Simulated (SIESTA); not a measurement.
**A series of single points on AlCu3**

System: AlCu3 (Pm-3m, 4 atoms in the cell).
Method: Kohn-Sham DFT of a periodic cell, PBEsol, PseudoDojo 0.4 standard, converted to PSML, no spin polarisation (SIESTA 5.4.2).

The 7 runs differ only in the geometry, by an even scaling of the cell at fixed fractional positions. The structure derives from a Materials Project entry.

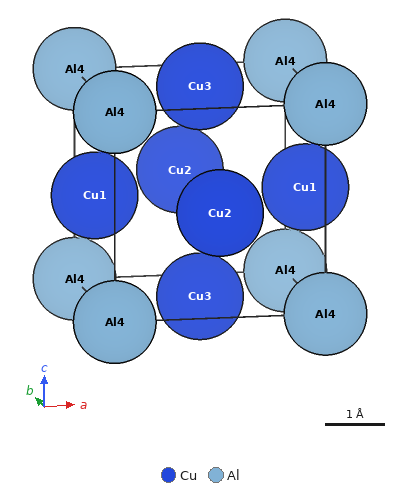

Figure 1. The structure of run 4 (spheres-only view of the cell of the calculation, seen slightly off an axis; atoms are numbered from 1 in the order of the input). An atom can appear more than once, as a periodic image.

**Input of run 4**
```
SystemName                      AlCu3
SystemLabel                     AlCu3
NumberOfSpecies                 2
NumberOfAtoms                   4
%block ChemicalSpeciesLabel
  1  29 Cu
  2  13 Al
%endblock ChemicalSpeciesLabel

LatticeConstant                 1.0 Ang
%block LatticeVectors
     3.6373766700     0.0000000000     0.0000000000
     0.0000000000     3.6373766700     0.0000000000
     0.0000000000     0.0000000000     3.6373766700
%endblock LatticeVectors
AtomicCoordinatesFormat         Fractional
%block AtomicCoordinatesAndAtomicSpecies
     0.0000000000     0.5000000000     0.5000000000  1  Cu
     0.5000000000     0.0000000000     0.5000000000  1  Cu
     0.5000000000     0.5000000000     0.0000000000  1  Cu
     0.0000000000     0.0000000000     0.0000000000  2  Al
%endblock AtomicCoordinatesAndAtomicSpecies

%block kgrid.MonkhorstPack
    7   0   0  0.0
    0   7   0  0.0
    0   0   7  0.0
%endblock kgrid.MonkhorstPack
XC.Functional                   GGA
XC.Authors                      PBEsol
PAO.BasisSize                   DZP
PAO.EnergyShift                 0.003 Ry
Mesh.Cutoff                     800 Ry
OccupationFunction              FD
ElectronicTemperature           0.05 eV
MaxSCFIterations                120
SCF.MustConverge                false
SCF.Mixer.Method                Pulay
SCF.Mixer.Weight                0.25
SCF.Mixer.History               8
SCF.DM.Tolerance                5.0e-05
SCF.H.Tolerance                 1.0e-03 eV
WriteForces                     true
Charge.Mulliken                 end
%block PAO.Basis
  Cu 5
  n=3 0 2
    2.374 0.000
  n=4 0 2
    7.224 0.000
  n=3 1 2
    2.662 0.000
  n=4 1 1
    7.224
  n=3 2 2
    4.908 0.000
%endblock PAO.Basis
```

Command:
```bash
siesta AlCu3.fdf > AlCu3.out 2>&1
```

Run 6 differs from it as follows:
```diff
-     3.6373766700     0.0000000000     0.0000000000
-     0.0000000000     3.6373766700     0.0000000000
-     0.0000000000     0.0000000000     3.6373766700
+     3.6852423784     0.0000000000     0.0000000000
+     0.0000000000     3.6852423784     0.0000000000
+     0.0000000000     0.0000000000     3.6852423784
```

**Results, with one run withheld**

| run | volume per atom (Å³) | free energy per atom, from the lowest run given (meV) | pressure (GPa) |
| --- | --- | --- | --- |
| 1 | 11.309 | 14.14 | 8.55 |
| 2 | 11.550 | 4.31 | 4.65 |
| 3 | 11.790 | 0.00 | 1.12 |
| 4 | 12.031 | 0.58 | −1.73 |
| 5 | 12.272 | 4.90 | −4.03 |
| 6 | 12.512 | ? | ? |
| 7 | 12.753 | 23.64 | −8.15 |

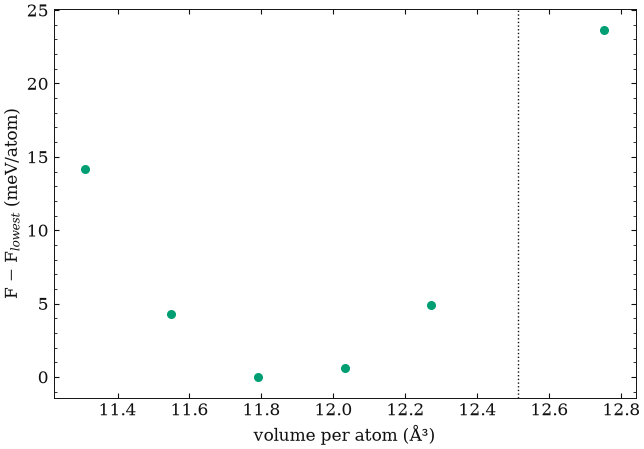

Figure 2. Free energy per atom of the runs given; the dotted line marks run 6.

What should run 6 give?

A cubic polynomial in V^(−2/3) (the Birch–Murnaghan form), fitted to the 6 runs given, misses them by at most 0.10 meV per atom. With x = V^(−2/3) − 0.19147 Å⁻², it reads F = −0.20932 − 356.94 x + 3.2563e+05 x² + 2.4435e+06 x³ (meV per atom). At run 6 it gives 12.83 meV per atom, and the run itself gives 12.73. The slope of the fit gives a pressure −dF/dV of −6.27 GPa there, and the run prints −6.30 GPa. The fit has its minimum at 11.885 Å³ per atom, where V d²F/dV² gives 146 GPa: the bulk modulus at this level, since symmetry fixes the shape and the positions.

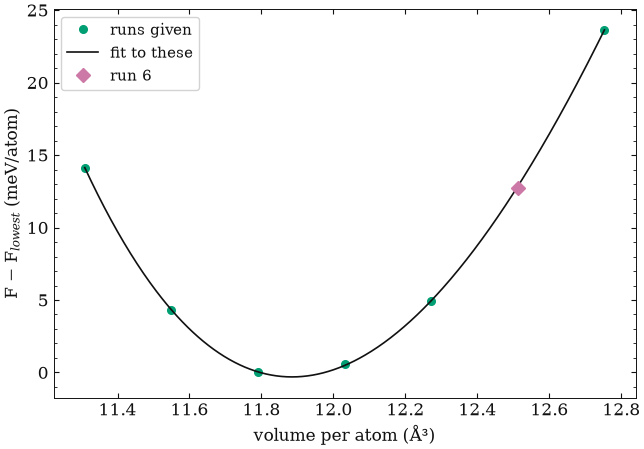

Figure 3. The fit and the withheld run.

**Some lines of the output (run 6)**
```
[...]
outcell: Cell volume (Ang**3)        :     50.0493
stepf: Fermi-Dirac step function
siesta: Etot    =    -15472.311171
siesta: FreeEng =    -15472.353177
        iscf     Eharris(eV)        E_KS(eV)     FreeEng(eV)     dDmax    Ef(eV) dHmax(eV)
siesta: E_KS(eV) =           -15528.7533
siesta: E_KS - E_eggbox =    -15528.7533
siesta: Etot    =    -15528.753337
siesta: FreeEng =    -15528.757392
siesta:         Fermi =      -3.403479
siesta: Cell volume =         50.049319 Ang**3
    Orbital volume contribution        =           4.251791 eV
```

Notes: Points of doubt noted for this run: mulliken charges mean little with such far-reaching orbitals. With a small basis of atomic orbitals these values can differ much from converged plane-wave results.

Run times: 7 timed runs behind this (PBEsol single point; inputs of 4 atoms) needed 2.2 to 2.7 min of wall time each (median 2.4 min), on one thread of Arm Neoverse V1. The hosts were shared with other jobs.
